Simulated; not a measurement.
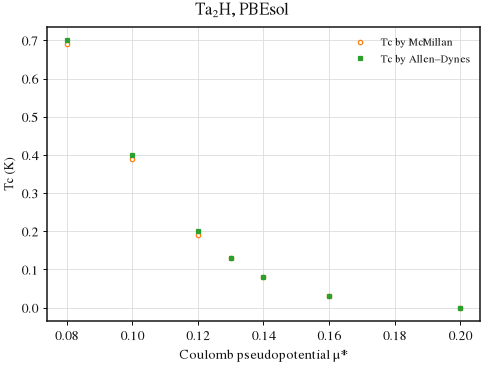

The figure shows the Tc by McMillan and Tc by Allen–Dynes against Coulomb pseudopotential μ* for Ta₂H, space group C222 (No. 21).

Cell as given: a = 2.908 Å, b = 2.908 Å, c = 4.755 Å, α = 90.00°, β = 90.00°, γ = 108.98°; 3 atoms.

Method: plane-wave density functional theory, PAW datasets, Methfessel-Paxton smearing 0.2 eV: electron-phonon coupling from a displaced supercell and closed forms of the transition temperature against the Coulomb pseudopotential; spin fluctuations left out. Level: PBEsol, no spin polarisation.

- PAW set: soft_2
- wave cutoff: 420 eV
- k mesh: 12×12×8
- supercell: (2, 2, 2)
- fine mesh: 24×24×16

Question: What does the Tc by McMillan do across the range?

Answer: It falls from 0.69 K at Coulomb pseudopotential μ* 0.08 to 0.00 K at 0.20.

Question: What does the Tc by Allen–Dynes do across the range?

Answer: It falls from 0.70 K at Coulomb pseudopotential μ* 0.08 to 0.00 K at 0.20.

Limits of the calculation: no spin-orbit coupling, which matters for these elements; not converged in the fine mesh; small supercell, couplings not converged in it.

The computed values:

```csv
Coulomb pseudopotential μ*,Tc by McMillan (K),Tc by Allen–Dynes (K)
0.08,0.69,0.70
0.10,0.39,0.40
0.12,0.19,0.20
0.13,0.13,0.13
0.14,0.08,0.08
0.16,0.03,0.03
0.20,0.00,0.00
```

Time and hardware: the PBEsol phonon run behind this took 5.2 min of wall time on 8 threads of Arm Neoverse V1, with a peak memory of 4.2 GiB. The command was `dft run input.yaml --threads 8 --pin off --max-ram 15360MiB --backend cpu --events-out ev --progress --plain --runs-dir out`. The host was shared with other jobs. The program was a development build.
